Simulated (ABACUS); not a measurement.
## Geometry relaxation, with input and output: Pt (part 2 of 2)

The same run, continued: Pt (Fm-3m, 1 atom in the cell); Kohn-Sham DFT of a periodic cell, TM, SG15 ONCV 1.2 PBE, no spin polarisation (ABACUS 3.10.1); cutoff 1319.75 eV, 8×8×8 k-mesh, fermi-dirac of 0.05 eV. The structure derives from an entry of the Crystallography Open Database.

Geometry of the input (Å; fractional positions):
```
0.0000  1.9609  1.9609
1.9609  0.0000  1.9609
1.9609  1.9609  0.0000
Pt 0.0000  0.0000  0.0000
```

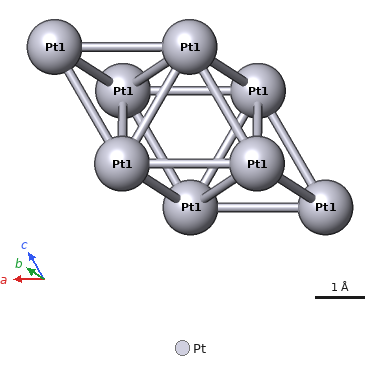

Figure 1. The geometry at step 1 of the log (ball-and-stick view of the cell of the calculation, seen at an oblique angle; atoms are numbered from 1 in the order of the input).

**The program's output, continued**
```
----------------------------------------------------------
 E_KohnSham     -242.3738496859      -3297.6654019238
 E_Harris       -242.3787255382      -3297.7317412975
 E_Fermi        1.7130521988         23.3072708755
----------------------------------------------------------

 PW ALGORITHM --------------- ION=   1  ELEC=   6--------------------------------

 Density error is 1.14911495356e-08
                          Error Threshold = 1.37156057447e-09
----------------------------------------------------------
     Energy           Rydberg                 eV
----------------------------------------------------------
 E_KohnSham     -242.3738500379      -3297.6654067132
 E_Harris       -242.3728138261      -3297.6513083281
 E_Fermi        1.7129355112         23.3056832591
----------------------------------------------------------

 PW ALGORITHM --------------- ION=   1  ELEC=   7--------------------------------

 Density error is 5.76989838367e-12
                          Error Threshold = 6.38397196421e-11
----------------------------------------------------------
     Energy           Rydberg                 eV
----------------------------------------------------------
 E_KohnSham     -242.3738500431      -3297.6654067838
 E_KS(sigma->0) -242.3733272139      -3297.6582933269
 E_Harris       -242.3738329893      -3297.6651747543
 E_band         -9.7067424022        -132.0670056876
 E_one_elec     -58.4606039483       -795.3973222177
 E_Hartree      39.5077186775        537.5300889945
 E_xc           -22.9787273062       -312.6416241519
 E_Ewald        -200.4411918076      -2727.1423224949
 E_entropy(-TS) -0.0010456585        -0.0142269137
 E_descf        0.0000000000         0.0000000000
 E_exx          0.0000000000         0.0000000000
 E_Fermi        1.7129545196         23.3059418810
----------------------------------------------------------

 charge density convergence is achieved
 final etot is -3297.6654068 eV
 EFERMI = 23.305941881 eV

 STATE ENERGY(eV) AND OCCUPATIONS    NSPIN == 1
[... levels at 8 further k points ...]

------------------------------------------------------------------------------------------
 TOTAL-FORCE (eV/Angstrom)
------------------------------------------------------------------------------------------
                       Pt1         0.0000000000         0.0000000000         0.0000000000
------------------------------------------------------------------------------------------

----------------------------------------------------------------
 TOTAL-STRESS (KBAR)
----------------------------------------------------------------
        -6.4626676225         0.0000000000        -0.0000000000
         0.0000000000        -6.4626676225        -0.0000000000
         0.0000000000         0.0000000000        -6.4626676225
----------------------------------------------------------------
 TOTAL-PRESSURE: -6.462668 KBAR

 Largest gradient in force is 0.000000 eV/A.
 Threshold is 0.005000 eV/A.

 Largest gradient in stress is 6.462668 kbar.
 Threshold is 0.200000 kbar.

 Relaxation is not converged yet!
DIRECT COORDINATES
    atom                   x                   y                   z     mag                  vx                  vy                  vz
taud_Pt1            0.0000000000        0.0000000000        0.0000000000  0.0000        0.0000000000        0.0000000000        0.0000000000

                          Volume (Bohr^3) = 100.838033
                             Volume (A^3) = 14.942637

 Lattice vectors: (Cartesian coordinate: in unit of a_0)
            +0.000000           +1.954936           +1.954936
            +1.954936           +0.000000           +1.954936
            +1.954936           +1.954936           +0.000000
 Reciprocal vectors: (Cartesian coordinate: in unit of 2 pi/a_0)
            -0.255763           +0.255763           +0.255763
            +0.255763           -0.255763           +0.255763
            +0.255763           +0.255763           -0.255763

 -------------------------------------------
 STEP OF RELAXATION : 2
 -------------------------------------------

[... set-up of the moved cell ...]

 PW ALGORITHM --------------- ION=   2  ELEC=   1--------------------------------
 Notice: Threshold on eigenvalues was too large.
 hsover_error=0.180000 > DRHO=0.000005
 Origin diag ethr = 0.010000
 New diag ethr = 0.000000

 Density error is 0.000000112501
                          Error Threshold = 0.000000025945
----------------------------------------------------------
     Energy           Rydberg                 eV
----------------------------------------------------------
 E_KohnSham     -242.3765398108      -3297.7020029501
 E_Harris       -242.3733611489      -3297.6587550370
 E_Fermi        1.7339513400         23.5916182791
----------------------------------------------------------

[... 2 further cycles ...]
 PW ALGORITHM --------------- ION=   2  ELEC=   4--------------------------------

 Density error is 0.000000002813
                          Error Threshold = 0.000000000213
----------------------------------------------------------
     Energy           Rydberg                 eV
----------------------------------------------------------
 E_KohnSham     -242.3738068383      -3297.6648189519
 E_KS(sigma->0) -242.3732938701      -3297.6578396622
 E_Harris       -242.3742128763      -3297.6703433824
 E_band         -9.3871585167        -127.7188438566
 E_one_elec     -57.5491678001       -782.9965972396
 E_Hartree      39.2186517503        533.5971316822
 E_xc           -22.9896000033       -312.7895547855
 E_Ewald        -201.0526648489      -2735.4618400296
 E_entropy(-TS) -0.0010259363        -0.0139585794
 E_descf        0.0000000000         0.0000000000
 E_exx          0.0000000000         0.0000000000
 E_Fermi        1.7339709641         23.5918852780
----------------------------------------------------------

 charge density convergence is achieved
 final etot is -3297.66481895194 eV
 EFERMI = 23.59188527800 eV

 STATE ENERGY(eV) AND OCCUPATIONS    NSPIN == 1
[... levels at 8 further k points ...]

------------------------------------------------------------------------------------------
 TOTAL-FORCE (eV/Angstrom)
------------------------------------------------------------------------------------------
                       Pt1         0.0000000000         0.0000000000         0.0000000000
------------------------------------------------------------------------------------------

----------------------------------------------------------------
 TOTAL-STRESS (KBAR)
----------------------------------------------------------------
        20.2449485028         0.0000000000         0.0000000000
        -0.0000000000        20.2449485028         0.0000000000
         0.0000000000         0.0000000000        20.2449485028
----------------------------------------------------------------
 TOTAL-PRESSURE: 20.244949 KBAR

 Largest gradient in force is 0.000000 eV/A.
 Threshold is 0.005000 eV/A.

 Largest gradient in stress is 20.244949 kbar.
 Threshold is 0.200000 kbar.

 Relaxation is not converged yet!
DIRECT COORDINATES
    atom                   x                   y                   z     mag                  vx                  vy                  vz
taud_Pt1            0.0000000000        0.0000000000        0.0000000000  0.0000        0.0000000000        0.0000000000        0.0000000000

                          Volume (Bohr^3) = 101.537642
                             Volume (A^3) = 15.046308

 Lattice vectors: (Cartesian coordinate: in unit of a_0)
            +0.000000           +1.959447           +1.959447
            +1.959447           -0.000000           +1.959447
            +1.959447           +1.959447           +0.000000
 Reciprocal vectors: (Cartesian coordinate: in unit of 2 pi/a_0)
            -0.255174           +0.255174           +0.255174
            +0.255174           -0.255174           +0.255174
            +0.255174           +0.255174           -0.255174

 -------------------------------------------
 STEP OF RELAXATION : 3
 -------------------------------------------

[... set-up of the moved cell ...]

 PW ALGORITHM --------------- ION=   3  ELEC=   1--------------------------------
 Notice: Threshold on eigenvalues was too large.
 hsover_error=0.180000 > DRHO=0.000003
 Origin diag ethr = 0.010000
 New diag ethr = 0.000000

 Density error is 0.000000694875
                          Error Threshold = 0.000000019305
----------------------------------------------------------
     Energy           Rydberg                 eV
----------------------------------------------------------
 E_KohnSham     -242.3738425972      -3297.6653054772
 E_Harris       -242.3705839768      -3297.6209696724
 E_Fermi        1.7179357179         23.3737145609
----------------------------------------------------------

[... 2 further cycles ...]
 PW ALGORITHM --------------- ION=   3  ELEC=   4--------------------------------

 Density error is 0.000000000434
                          Error Threshold = 0.000000000117
----------------------------------------------------------
     Energy           Rydberg                 eV
----------------------------------------------------------
 E_KohnSham     -242.3738550764      -3297.6654752647
 E_KS(sigma->0) -242.3733346826      -3297.6583949439
 E_Harris       -242.3739462451      -3297.6667156792
 E_band         -9.6293513800        -131.0140468125
 E_one_elec     -58.2389050392       -792.3809538139
 E_Hartree      39.4372895514        536.5718515753
 E_xc           -22.9813593464       -312.6774348963
 E_Ewald        -200.5898394546      -2729.1647774881
 E_entropy(-TS) -0.0010407876        -0.0141606416
 E_descf        0.0000000000         0.0000000000
 E_exx          0.0000000000         0.0000000000
 E_Fermi        1.7180511893         23.3752856305
----------------------------------------------------------

 charge density convergence is achieved
 final etot is -3297.66547526471 eV
 EFERMI = 23.37528563053 eV

 STATE ENERGY(eV) AND OCCUPATIONS    NSPIN == 1
 1/8 kpoint (Cartesian) = 0.00000 0.00000 0.00000 (1639 pws)
       1     -75.502146       0.003906
       2     -29.421476       0.003906
       3     -29.421476       0.003906
       4     -29.421476       0.003906
       5      13.254252       0.003906
       6      19.626889       0.003906
       7      19.626889       0.003906
       8      19.626889       0.003906
       9      21.737642       0.003906
      10      21.737642       0.003906
      11      37.757837       0.000000
      12      42.744991       0.000000
      13      42.744991       0.000000

 2/8 kpoint (Cartesian) = 0.03190 0.03190 0.03190 (1645 pws)
       1     -75.497390       0.031250
       2     -29.490718       0.031250
       3     -29.431472       0.031250
       4     -29.431472       0.031250
       5      13.861432       0.031250
       6      19.380296       0.031250
       7      19.845826       0.031250
       8      19.845826       0.031250
       9      21.636718       0.031250
      10      21.636718       0.031250
      11      38.648968       0.000000
      12      40.269080       0.000000
      13      43.677165       0.000000

 3/8 kpoint (Cartesian) = 0.06379 0.06379 0.06379 (1642 pws)
       1     -75.485894       0.031250
       2     -29.655777       0.031250
       3     -29.455526       0.031250
       4     -29.455526       0.031250
       5      15.280319       0.031250
       6      19.267223       0.031250
       7      19.984311       0.031250
       8      19.984311       0.031250
       9      21.931546       0.031250
      10      21.931546       0.031250
      11      36.553208       0.000000
      12      39.506724       0.000000
      13      45.827894       0.000000

 4/8 kpoint (Cartesian) = 0.09569 0.09569 0.09569 (1640 pws)
       1     -75.474379       0.031250
       2     -29.817967       0.031250
       3     -29.479470       0.031250
       4     -29.479470       0.031250
       5      16.052192       0.031250
       6      19.689772       0.031250
       7      19.689772       0.031250
       8      20.900347       0.031250
       9      22.910182       0.031247
      10      22.910182       0.031247
      11      32.189762       0.000000
      12      38.009082       0.000000
      13      43.703201       0.000000

 5/8 kpoint (Cartesian) = 0.12759 0.12759 0.12759 (1676 pws)
       1     -75.469605       0.015625
       2     -29.884339       0.015625
       3     -29.489357       0.015625
       4     -29.489357       0.015625
       5      16.091918       0.015625
       6      19.528188       0.015625
       7      19.528188       0.015625
       8      22.861236       0.015624
       9      23.452277       0.002759
      10      23.452277       0.002759
      11      29.329334       0.000000
      12      37.301440       0.000000
      13      42.291468       0.000000

 6/8 kpoint (Cartesian) = 0.00000 0.00000 0.06379 (1639 pws)
       1     -75.495806       0.023438
       2     -29.488532       0.023438
       3     -29.447340       0.023438
       4     -29.447340       0.023438
       5      14.068049       0.023438
       6      19.106315       0.023438
       7      20.059150       0.023438
       8      20.059150       0.023438
       9      21.166628       0.023438
      10      21.954528       0.023437
      11      39.020457       0.000000
      12      41.210513       0.000000
      13      42.754045       0.000000

[... levels at 2 further k points ...]

------------------------------------------------------------------------------------------
 TOTAL-FORCE (eV/Angstrom)
------------------------------------------------------------------------------------------
                       Pt1         0.0000000000         0.0000000000         0.0000000000
------------------------------------------------------------------------------------------

----------------------------------------------------------------
 TOTAL-STRESS (KBAR)
----------------------------------------------------------------
        -0.1980321296         0.0000000000         0.0000000000
         0.0000000000        -0.1980321296         0.0000000000
        -0.0000000000        -0.0000000000        -0.1980321296
----------------------------------------------------------------
 TOTAL-PRESSURE: -0.198032 KBAR

 Largest gradient in force is 0.000000 eV/A.
 Threshold is 0.005000 eV/A.

 Largest gradient in stress is 0.198032 kbar.
 Threshold is 0.200000 kbar.

 Relaxation is converged!

 --------------------------------------------
 !FINAL_ETOT_IS -3297.6654752647073110 eV
 --------------------------------------------
```

**Trajectory as extended XYZ (Å, eV, eV/Å), 3 frames, from step=0 to step=2**
```
1
Lattice="0.0000 1.9609 1.9609 1.9609 0.0000 1.9609 1.9609 1.9609 0.0000" Properties=species:S:1:pos:R:3:forces:R:3 step=0 energy=-3297.66541 pressure_GPa=-0.65
Pt    0.0000    0.0000    0.0000    0.0000   0.0000   0.0000
1
Lattice="0.0000 1.9549 1.9549 1.9549 0.0000 1.9549 1.9549 1.9549 0.0000" Properties=species:S:1:pos:R:3:forces:R:3 step=1 energy=-3297.66482 pressure_GPa=2.02
Pt    0.0000    0.0000    0.0000    0.0000   0.0000   0.0000
1
Lattice="0.0000 1.9594 1.9594 1.9594 -0.0000 1.9594 1.9594 1.9594 0.0000" Properties=species:S:1:pos:R:3:forces:R:3 step=2 energy=-3297.66548 pressure_GPa=-0.02
Pt    0.0000    0.0000    0.0000    0.0000   0.0000   0.0000
```

**Key numbers**

| quantity | value |
| --- | --- |
| outcome | converged |
| space group (tolerance 0.01 Å) | Fm-3m (225) |
| electrons treated | 18 |
| free energy | −3297.6655 eV |
| Fermi energy | 23.375 eV |
| gap on the k-point mesh | none (metallic) |
| pressure | −0.02 GPa |
| final volume | 15.05 Å³ |
| largest force (length of the vector) at the end | under 0.001 eV/Å |
| final cell | a = 2.771 Å, b = 2.771 Å, c = 2.771 Å, α = 60.00°, β = 60.00°, γ = 60.00° |
| hardware | 4 threads of Intel Xeon (Granite Rapids), 16 GiB of memory available, shared host |

**Remarks**

Spin–orbit coupling is left out, which matters for Pt.
